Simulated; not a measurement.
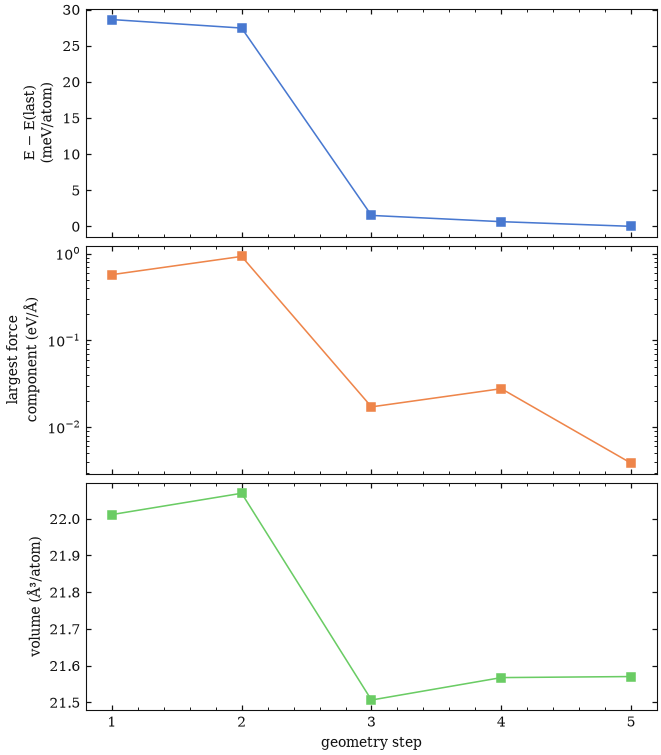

History of a geometry optimisation. The run: CoTe₂ (P-3m1, 3 atoms in the cell), by DFT PBE+D3(BJ), scalar-relativistic, plane waves, PAW; cutoff 420 eV, 12×12×8 k-mesh, Gaussian smearing of 0.1 eV. Atoms and cell relax. A closing SCF on a freshly chosen basis isn't drawn.

The optimisation met its thresholds at geometry 5, counting the start as the first. The energy fell by about 29 meV/atom from the first step to the last. The largest force component goes from about 0.57 eV/Å at the start to 4 × 10⁻³ eV/Å at the end, with a peak of 0.93 eV/Å at step 2. The volume shrinks from 22.01 to 21.57 Å³ per atom (−2.0 %), overshooting to 21.51 at step 3.

The PBE+D3(BJ) cell relaxation behind this (3 atoms in its input) took 77 s (wall time) on one thread (processor not recorded). The program was a development build.
